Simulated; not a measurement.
In₃As₃H₂: geometry relaxation (part 3 of 3)

The same run, continued: In₃As₃H₂ (slab, 8 atoms in the cell); DFT PBEsol, scalar-relativistic, plane waves, PAW, no spin polarisation; cutoff 420 eV, 9×9×1 k-mesh, Gaussian smearing of 0.1 eV. The structure derives from an entry of the Crystallography Open Database. The input holds or restrains some coordinates. It belongs to a series of runs on one base structure; here: H2 put at a top In site.

Geometry of the input (Å; fractional positions):
```
4.3045  0.0000  0.0000
-2.1522  3.7278  0.0000
0.0000  0.0000  26.9079
As 0.0000  0.0000  0.3159
In 0.3333  0.6667  0.3485
As 0.3333  0.6667  0.4465
In 0.6667  0.3333  0.4769
As 0.6667  0.3333  0.5795
In 0.0000  0.0000  0.6075
H  0.0000  0.0000  0.6945
H  -0.1800  -0.1679  0.6945
```

## Trajectory as extended XYZ, continued
```
8
Lattice="4.3045 0.0000 0.0000 -2.1522 3.7278 0.0000 0.0000 0.0000 26.9079" Properties=species:S:1:pos:R:3:forces:R:3 step=7 energy=-31045.83873
As    0.0000    0.0000    8.5000   -0.0008  -0.0006   0.0672
In    0.0000    2.4852    9.3787    0.0026   0.0012  -0.5460
As    0.0000    2.4852   12.0146    0.0047   0.0064   0.4422
In    2.1519    1.2427   12.8179    0.0030   0.0022   0.0322
As    2.2285    1.3001   15.5769   -0.0024  -0.0050  -0.0225
In    0.0799    0.0594   16.3242    0.0005   0.0018   0.0082
H    -0.2102   -0.2075   19.4538   -0.0484  -0.0697   0.0323
H    -0.5772   -0.7559   19.8381    0.0407   0.0637  -0.0136
8
Lattice="4.3045 0.0000 0.0000 -2.1522 3.7278 0.0000 0.0000 0.0000 26.9079" Properties=species:S:1:pos:R:3:forces:R:3 step=8 energy=-31045.84097
As    0.0000    0.0000    8.5000   -0.0004  -0.0005   0.0682
In    0.0000    2.4852    9.3787    0.0019   0.0009  -0.5359
As    0.0000    2.4852   12.0146    0.0067   0.0055   0.4733
In    2.1524    1.2428   12.8315   -0.0009   0.0001  -0.0260
As    2.2140    1.2819   15.5810   -0.0029  -0.0011   0.0122
In    0.0646    0.0409   16.3388    0.0001  -0.0014   0.0043
H    -0.2634   -0.2601   19.5491   -0.1673  -0.2477   0.2170
H    -0.6002   -0.7610   20.0312    0.1628   0.2444  -0.2132
8
Lattice="4.3045 0.0000 0.0000 -2.1522 3.7278 0.0000 0.0000 0.0000 26.9079" Properties=species:S:1:pos:R:3:forces:R:3 step=9 energy=-31045.84365
As    0.0000    0.0000    8.5000   -0.0003  -0.0005   0.0679
In    0.0000    2.4852    9.3787    0.0018   0.0008  -0.5351
As    0.0000    2.4852   12.0146    0.0040   0.0038   0.4807
In    2.1521    1.2427   12.8323    0.0018   0.0013   0.0040
As    2.2095    1.2764   15.5912   -0.0011  -0.0015   0.0016
In    0.0603    0.0351   16.3591   -0.0019  -0.0009  -0.0232
H    -0.2950   -0.2958   19.5200   -0.0940  -0.1386   0.1477
H    -0.5973   -0.7439   20.0658    0.0893   0.1351  -0.1440
8
Lattice="4.3045 0.0000 0.0000 -2.1522 3.7278 0.0000 0.0000 0.0000 26.9079" Properties=species:S:1:pos:R:3:forces:R:3 step=10 energy=-31045.84652
As    0.0000    0.0000    8.5000   -0.0001  -0.0001   0.0683
In    0.0000    2.4852    9.3787    0.0015   0.0006  -0.5371
As    0.0000    2.4852   12.0146    0.0024   0.0028   0.4752
In    2.1520    1.2426   12.8303    0.0025   0.0014   0.0070
As    2.2008    1.2714   15.5895   -0.0003  -0.0052  -0.0134
In    0.0512    0.0295   16.3489   -0.0027   0.0024  -0.0023
H    -0.3392   -0.3725   19.4505   -0.0049  -0.0065  -0.0040
H    -0.5793   -0.6950   20.0974    0.0017   0.0048   0.0059
8
Lattice="4.3045 0.0000 0.0000 -2.1522 3.7278 0.0000 0.0000 0.0000 26.9079" Properties=species:S:1:pos:R:3:forces:R:3 step=11 energy=-31045.84653
As    0.0000    0.0000    8.5000   -0.0001  -0.0001   0.0683
In    0.0000    2.4852    9.3787    0.0015   0.0006  -0.5372
As    0.0000    2.4852   12.0146    0.0024   0.0028   0.4753
In    2.1520    1.2426   12.8303    0.0025   0.0014   0.0071
As    2.2008    1.2714   15.5895   -0.0002  -0.0051  -0.0138
In    0.0512    0.0295   16.3489   -0.0027   0.0024  -0.0017
H    -0.3392   -0.3725   19.4505   -0.0049  -0.0066  -0.0043
H    -0.5793   -0.6950   20.0974    0.0016   0.0047   0.0062
8
Lattice="4.3045 0.0000 0.0000 -2.1522 3.7278 0.0000 0.0000 0.0000 26.9079" Properties=species:S:1:pos:R:3:forces:R:3 step=12 energy=-31045.84700
As    0.0000    0.0000    8.5000   -0.0001  -0.0003   0.0689
In    0.0000    2.4852    9.3787    0.0013   0.0005  -0.5380
As    0.0000    2.4852   12.0146    0.0034   0.0026   0.4609
In    2.1522    1.2427   12.8274    0.0004   0.0004  -0.0035
As    2.1934    1.2641   15.5797    0.0005   0.0007   0.0054
In    0.0436    0.0227   16.3384   -0.0027  -0.0025   0.0063
H    -0.3652   -0.4000   19.4453   -0.0120  -0.0159   0.0210
H    -0.5839   -0.6853   20.1177    0.0092   0.0144  -0.0211
8
Lattice="4.3045 0.0000 0.0000 -2.1522 3.7278 0.0000 0.0000 0.0000 26.9079" Properties=species:S:1:pos:R:3:forces:R:3 step=13 energy=-31045.84658 accepted=F
As    0.0000    0.0000    8.5000   -0.0003  -0.0003   0.0689
In    0.0000    2.4852    9.3787    0.0012   0.0005  -0.5371
As    0.0000    2.4852   12.0146    0.0024   0.0017   0.4700
In    2.1522    1.2427   12.8297    0.0003   0.0003  -0.0023
As    2.1830    1.2563   15.5849    0.0008   0.0009  -0.0025
In    0.0328    0.0147   16.3443   -0.0022  -0.0020   0.0048
H    -0.4016   -0.4421   19.4239   -0.0617  -0.0754   0.2230
H    -0.5880   -0.6677   20.1356    0.0595   0.0743  -0.2249
8
Lattice="4.3045 0.0000 0.0000 -2.1522 3.7278 0.0000 0.0000 0.0000 26.9079" Properties=species:S:1:pos:R:3:forces:R:3 step=14 energy=-31045.84725
As    0.0000    0.0000    8.5000   -0.0003  -0.0004   0.0689
In    0.0000    2.4852    9.3787    0.0013   0.0005  -0.5374
As    0.0000    2.4852   12.0146    0.0030   0.0022   0.4662
In    2.1522    1.2427   12.8287    0.0000   0.0001  -0.0014
As    2.1862    1.2584   15.5830    0.0002   0.0010   0.0022
In    0.0360    0.0169   16.3432   -0.0015  -0.0020   0.0018
H    -0.3853   -0.4195   19.4379   -0.0166  -0.0217   0.0412
H    -0.5906   -0.6810   20.1248    0.0140   0.0202  -0.0415
8
Lattice="4.3045 0.0000 0.0000 -2.1522 3.7278 0.0000 0.0000 0.0000 26.9079" Properties=species:S:1:pos:R:3:forces:R:3 step=15 energy=-31045.84739
As    0.0000    0.0000    8.5000   -0.0005  -0.0005   0.0692
In    0.0000    2.4852    9.3787    0.0012   0.0004  -0.5373
As    0.0000    2.4852   12.0146    0.0020   0.0014   0.4691
In    2.1522    1.2427   12.8294   -0.0002  -0.0002   0.0003
As    2.1755    1.2505   15.5850   -0.0002   0.0000  -0.0001
In    0.0249    0.0085   16.3460   -0.0001  -0.0001   0.0002
H    -0.4268   -0.4590   19.4246   -0.0322  -0.0392   0.1155
H    -0.6077   -0.6749   20.1366    0.0301   0.0382  -0.1172
8
Lattice="4.3045 0.0000 0.0000 -2.1522 3.7278 0.0000 0.0000 0.0000 26.9079" Properties=species:S:1:pos:R:3:forces:R:3 step=16 energy=-31045.84770
As    0.0000    0.0000    8.5000   -0.0004  -0.0004   0.0693
In    0.0000    2.4852    9.3787    0.0011   0.0004  -0.5374
As    0.0000    2.4852   12.0146    0.0018   0.0013   0.4693
In    2.1522    1.2427   12.8295    0.0001   0.0001  -0.0003
As    2.1771    1.2518   15.5849    0.0004   0.0003  -0.0002
In    0.0266    0.0099   16.3458   -0.0009  -0.0005   0.0000
H    -0.4323   -0.4688   19.4175   -0.0091  -0.0111   0.0293
H    -0.6036   -0.6647   20.1345    0.0070   0.0101  -0.0301
8
Lattice="4.3045 0.0000 0.0000 -2.1522 3.7278 0.0000 0.0000 0.0000 26.9079" Properties=species:S:1:pos:R:3:forces:R:3 step=17 energy=-31045.84780
As    0.0000    0.0000    8.5000   -0.0004  -0.0003   0.0694
In    0.0000    2.4852    9.3787    0.0011   0.0004  -0.5378
As    0.0000    2.4852   12.0146    0.0019   0.0012   0.4686
In    2.1522    1.2427   12.8292    0.0000   0.0000  -0.0001
As    2.1766    1.2513   15.5846   -0.0015  -0.0009   0.0001
In    0.0258    0.0092   16.3453    0.0010   0.0007   0.0003
H    -0.4439   -0.4838   19.4104   -0.0020  -0.0028   0.0008
H    -0.6073   -0.6562   20.1343   -0.0002   0.0016  -0.0012
8
Lattice="4.3045 0.0000 0.0000 -2.1522 3.7278 0.0000 0.0000 0.0000 26.9079" Properties=species:S:1:pos:R:3:forces:R:3 step=18 energy=-31045.84760 accepted=F
As    0.0000    0.0000    8.5000   -0.0005  -0.0002   0.0698
In    0.0000    2.4852    9.3787    0.0011   0.0004  -0.5382
As    0.0000    2.4852   12.0146    0.0010   0.0006   0.4703
In    2.1522    1.2426   12.8295    0.0002   0.0000   0.0002
As    2.1706    1.2478   15.5856    0.0013   0.0008  -0.0018
In    0.0200    0.0059   16.3460   -0.0013  -0.0006   0.0013
H    -0.4975   -0.5450   19.3888   -0.0284  -0.0187   0.1515
H    -0.6369   -0.6362   20.1372    0.0268   0.0179  -0.1532
8
Lattice="4.3045 0.0000 0.0000 -2.1522 3.7278 0.0000 0.0000 0.0000 26.9079" Properties=species:S:1:pos:R:3:forces:R:3 step=19 energy=-31045.84790
As    0.0000    0.0000    8.5000   -0.0005  -0.0003   0.0695
In    0.0000    2.4852    9.3787    0.0011   0.0004  -0.5379
As    0.0000    2.4852   12.0146    0.0016   0.0010   0.4691
In    2.1522    1.2427   12.8293    0.0000   0.0000   0.0003
As    2.1736    1.2500   15.5850   -0.0001   0.0000   0.0000
In    0.0229    0.0080   16.3459   -0.0001   0.0000  -0.0004
H    -0.4691   -0.5138   19.3981   -0.0079  -0.0074   0.0324
H    -0.6233   -0.6472   20.1332    0.0059   0.0063  -0.0330
8
Lattice="4.3045 0.0000 0.0000 -2.1522 3.7278 0.0000 0.0000 0.0000 26.9079" Properties=species:S:1:pos:R:3:forces:R:3 step=20 energy=-31045.84795
As    0.0000    0.0000    8.5000   -0.0005  -0.0002   0.0697
In    0.0000    2.4852    9.3787    0.0011   0.0004  -0.5382
As    0.0000    2.4852   12.0146    0.0015   0.0010   0.4683
In    2.1522    1.2427   12.8290    0.0000   0.0000  -0.0001
As    2.1733    1.2503   15.5845   -0.0012  -0.0008   0.0004
In    0.0224    0.0083   16.3450    0.0010   0.0007   0.0006
H    -0.4910   -0.5375   19.3885   -0.0094  -0.0069   0.0442
H    -0.6392   -0.6424   20.1298    0.0075   0.0059  -0.0450
8
Lattice="4.3045 0.0000 0.0000 -2.1522 3.7278 0.0000 0.0000 0.0000 26.9079" Properties=species:S:1:pos:R:3:forces:R:3 step=21 energy=-31045.84801
As    0.0000    0.0000    8.5000   -0.0005  -0.0001   0.0696
In    0.0000    2.4852    9.3787    0.0011   0.0004  -0.5381
As    0.0000    2.4852   12.0146    0.0013   0.0008   0.4693
In    2.1522    1.2426   12.8293    0.0001   0.0000   0.0004
As    2.1728    1.2503   15.5852   -0.0003  -0.0002  -0.0011
In    0.0221    0.0084   16.3457    0.0002   0.0002   0.0004
H    -0.5072   -0.5519   19.3819   -0.0062  -0.0040   0.0303
H    -0.6557   -0.6451   20.1243    0.0049   0.0032  -0.0315
8
Lattice="4.3045 0.0000 0.0000 -2.1522 3.7278 0.0000 0.0000 0.0000 26.9079" Properties=species:S:1:pos:R:3:forces:R:3 step=22 energy=-31045.84814
As    0.0000    0.0000    8.5000   -0.0007  -0.0002   0.0692
In    0.0000    2.4852    9.3787    0.0012   0.0004  -0.5379
As    0.0000    2.4852   12.0146    0.0015   0.0010   0.4677
In    2.1522    1.2427   12.8289   -0.0002  -0.0001  -0.0010
As    2.1727    1.2509   15.5839    0.0001   0.0001   0.0019
In    0.0221    0.0091   16.3445    0.0004   0.0001  -0.0005
H    -0.5447   -0.5807   19.3579    0.0014   0.0008  -0.0079
H    -0.7008   -0.6606   20.0991   -0.0037  -0.0022   0.0085
```

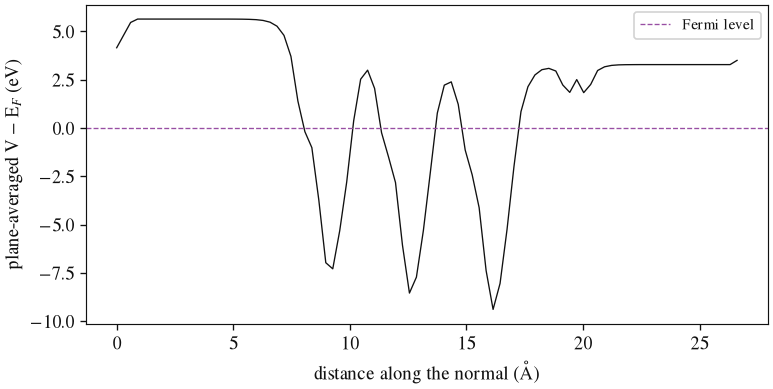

**Figure 1.** Plane average of the electrostatic potential energy of an electron across the cell, from the Fermi level. The vacuum level lies 3.28 eV above the Fermi level on the upper side and 5.64 eV on the lower.

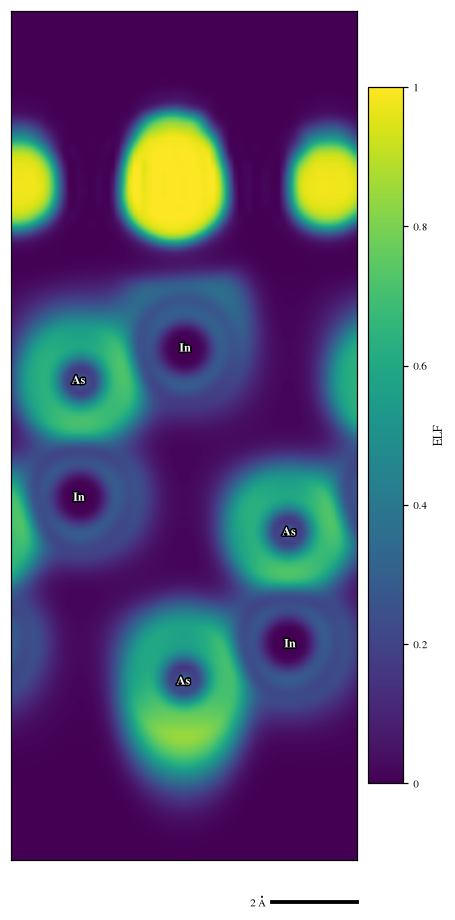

**Figure 2.** ELF on the (110) plane of the calculation cell, a cut from vacuum to vacuum. In–As (2.60 Å): the ELF is about 0.55 at the midpoint. In–As (2.76 Å): the ELF peaks at about 0.70 in the valence shell of As, 1.0 Å from its nucleus, and drops to about 0.20 between the two atoms. In a PAW calculation such maps are meaningful between the atoms, not at the nuclei.

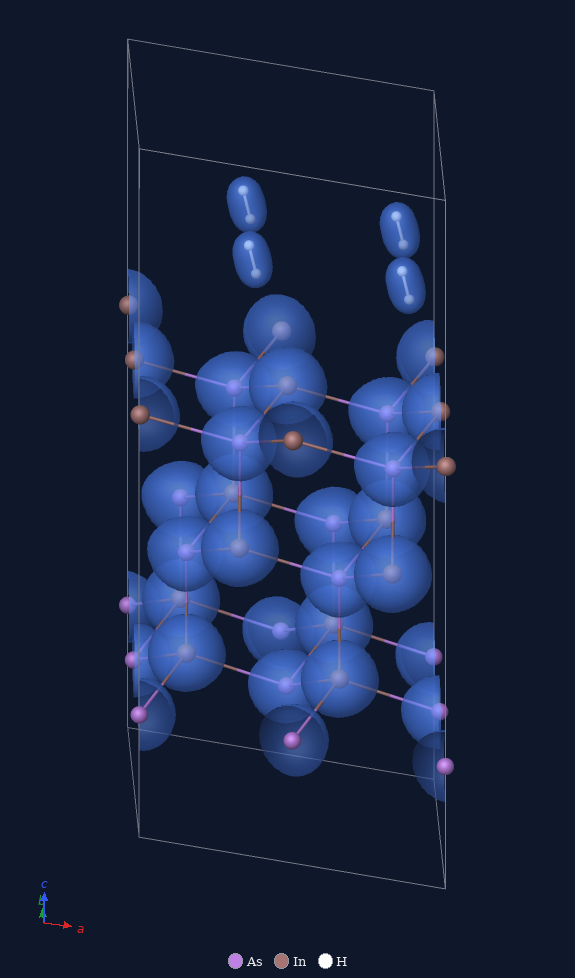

**Figure 3.** Isosurface of the valence electron density at 0.6 e/Å³ (blue), seen at an oblique angle. Sticks mark near contacts. At this value the density breaks into separate islands; it holds about 75 % of the electrons treated as valence (semicore included). It is pinched off along the In–As (2.60 Å) and In–As (2.76 Å) contacts. On the grid the lowest density along these lines, outside the cores, is 1.7 e/Å³ (H–H, 0.76 Å), 0.42 e/Å³ (In–As, 2.60 Å) and 0.31 e/Å³ (In–As, 2.76 Å).

Cost: the PBEsol relaxation behind this (8 atoms in its input) took 11 min on 4 threads of Arm Neoverse V2, with a peak memory of 1.4 GiB. Launch command: `dft run input.yaml --threads 4 --pin off --max-ram 10240MiB --backend cpu --events-out ev --progress --plain --runs-dir out`. The host was shared with other jobs. The program was a development build.
